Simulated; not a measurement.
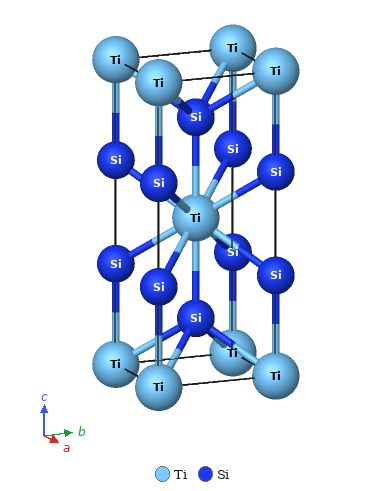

Drawn in the ball-and-stick manner and seen slightly off an axis. The lines enclose the conventional unit cell; boundary atoms appear with their images.

Formula: TiSi$_{2}$. The structure has Immm (No. 71) symmetry and a body-centred orthorhombic lattice. It has 6 atoms to the cell (2 Ti, 4 Si). Ti is coordinated by ten Si. Some metal-metal contacts may not be counted. The bonds build a three-dimensional framework.

Origin of the cell: a structure listed in the Materials Project. Earlier steps of the study may have refined or changed the cell and positions. It went into a calculation with the program.

Time and hardware: the PBE single point behind this (3 atoms in its input) took 2.7 s (wall time) on one thread (processor not recorded). The program was a development build.
